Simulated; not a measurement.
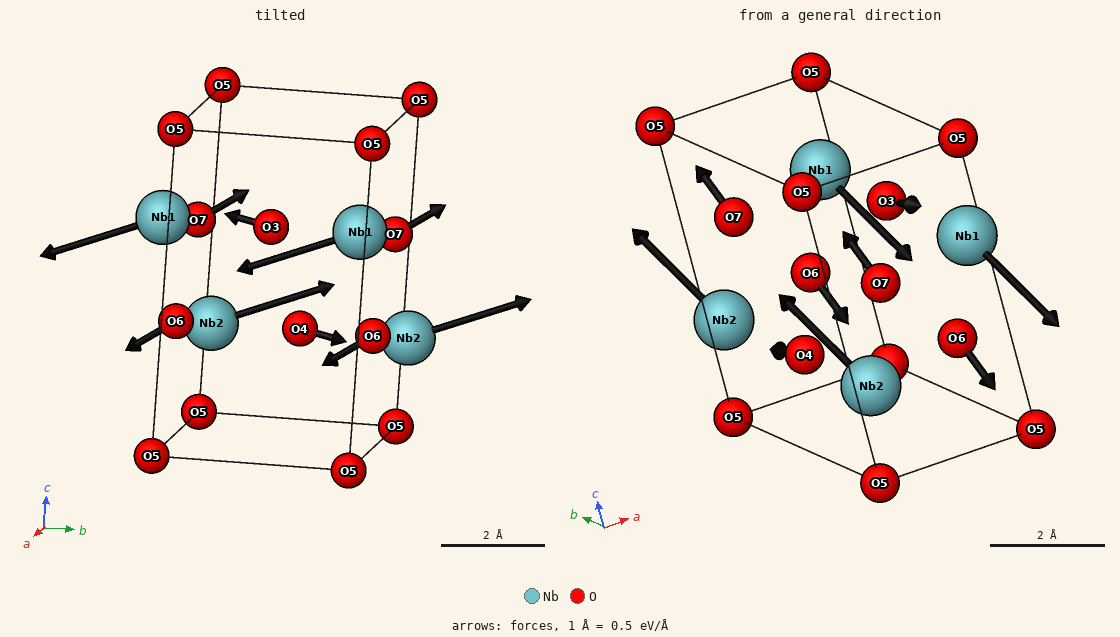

Structure drawing (spheres-only), viewed slightly off an axis and from a general direction. The wireframe shows the cell (the run's own, in a reduced setting). The arrows are the computed forces on the atoms.

System: Nb₂O₅. Results below were computed with DFT PBEsol, scalar-relativistic, plane waves, PAW; the settings were wavefunction cutoff 420 eV, k-points about 0.23 Å⁻¹ apart, Gaussian smearing of 0.05 eV, no spin polarisation.

Question: Judging by the arrows, is the geometry relaxed?

Answer: No. The atoms still feel forces of up to about 1.1 eV/Å, far above a usual threshold of 0.01 to 0.03 eV/Å.

Question: Identify the atom with the maximum force.

Answer: Nb1 and Nb2, about 1.1 eV/Å.

The structure comes from a structure listed in the Materials Project. The cell was then strained or its atoms displaced on purpose. The program was used for an electronic-structure calculation on it.

Timing: the PBEsol single point behind this (7 atoms in its input) took 12 s of wall time on 2 threads of Intel Xeon at 2.7 GHz, with a peak memory of 0.63 GiB. The host was shared with other jobs. The program was a development build.
